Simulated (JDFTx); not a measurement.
## Ac: 6 runs along one coordinate

System: Ac (Fm-3m, 1 atom in the cell).
Method: Kohn-Sham DFT of a periodic cell, PBE, PseudoDojo-SR-PBE-0.5-standard, no spin polarisation (JDFTx 1.7.0 (patched build)).

The 6 runs differ only in the geometry, by an even scaling of the cell at fixed fractional positions. The structure derives from an entry of the Crystallography Open Database.

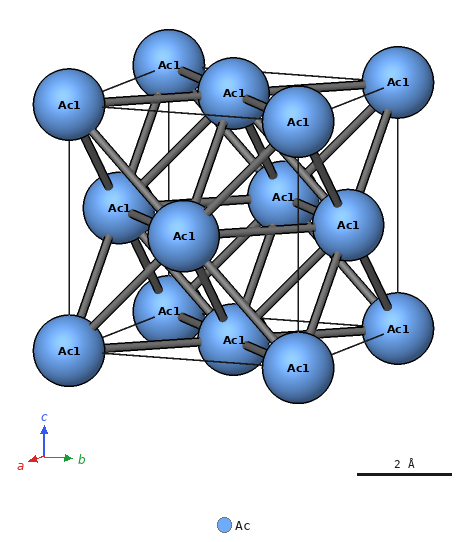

Figure 1. The structure of run 4 (ball-and-stick view of the cell 4 times as large as that of the calculation, set on its symmetry axes, seen slightly off an axis; atoms are numbered from 1 in the order of the input).

**Input of run 4**
```
lattice \
    0.0000000000     5.0514015912     5.0514015912 \
    5.0514015912     0.0000000000     5.0514015912 \
    5.0514015912     5.0514015912     0.0000000000
coords-type Lattice
ion Ac     0.0000000000     0.0000000000     0.0000000000 1

ion-species pseudo/Ac.upf
elec-cutoff 32
elec-ex-corr gga-PBE
kpoint-folding 9 9 9
elec-smearing Fermi 0.0018374661
elec-n-bands 17
electronic-SCF nIterations 100 energyDiffThreshold 1e-08
electronic-minimize nIterations 30 energyDiffThreshold 1e-7
forces-output-coords Cartesian

dump-name run.$VAR
dump End Ecomponents EigStats BandEigs Kpoints Forces Stress
```

Command:
```bash
jdftx -c 1 -i Ac.in -o Ac.out
```

Run 3 differs from it as follows:
```diff
-    0.0000000000     5.0514015912     5.0514015912 \
-    5.0514015912     0.0000000000     5.0514015912 \
-    5.0514015912     5.0514015912     0.0000000000
+    0.0000000000     5.0181677239     5.0181677239 \
+    5.0181677239     0.0000000000     5.0181677239 \
+    5.0181677239     5.0181677239     0.0000000000
```

**Results, with one run withheld**

```tsv
run	volume per atom (Å³)	free energy per atom, from the lowest run given (meV)	pressure (GPa)
1	35.953	138.57	8.02
2	36.702	103.20	7.10
3	37.451	?	?
4	38.201	44.54	5.47
5	38.950	20.65	4.75
6	39.699	0.00	4.08
```

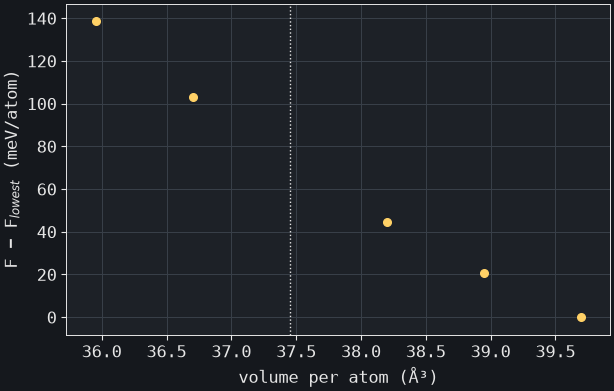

Figure 2. Free energy per atom of the runs given; the dotted line marks run 3.

What should run 3 give?

A cubic polynomial in V^(−2/3) (the Birch–Murnaghan form), fitted to the 5 runs given, misses them by under 0.01 meV per atom. With x = V^(−2/3) − 0.08869 Å⁻², it reads F = 56.537 + 23272 x + 1.0038e+06 x² − 1.8914e+06 x³ (meV per atom). At run 3 it gives 71.98 meV per atom, and the run itself gives 71.94. The slope of the fit gives a pressure −dF/dV of 6.26 GPa there, and the run prints 6.25 GPa. The fit has no minimum inside this range.

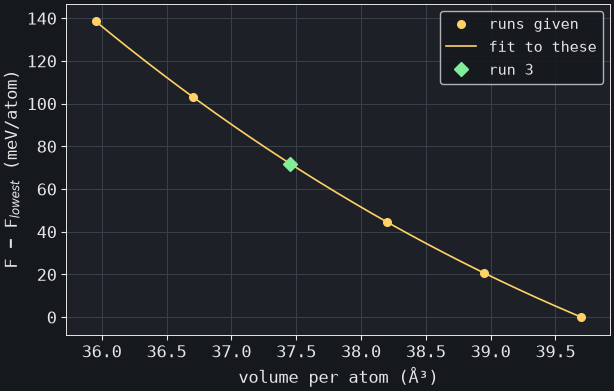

Figure 3. The fit and the withheld run.

**Some lines of the output (run 3)**
```
[...]
unit cell volume = 252.735
     Etot =     -152.8840954271612418
        F =     -152.8845724077668820
	HOMO-LUMO gap: +0.005340
	Optical gap  : +0.018354 at state 31 ( [ +0.111111 +0.333333 -0.222222 ] spin 0 )
```

Notes: Spin–orbit coupling is left out, which matters for Ac.

Cost: 6 timed runs behind this (PBE equation of state) took 86 s to 1.8 min of wall time each (median 1.8 min), on one thread of AMD EPYC 7R13 (Zen 3). The hosts were shared with other jobs.
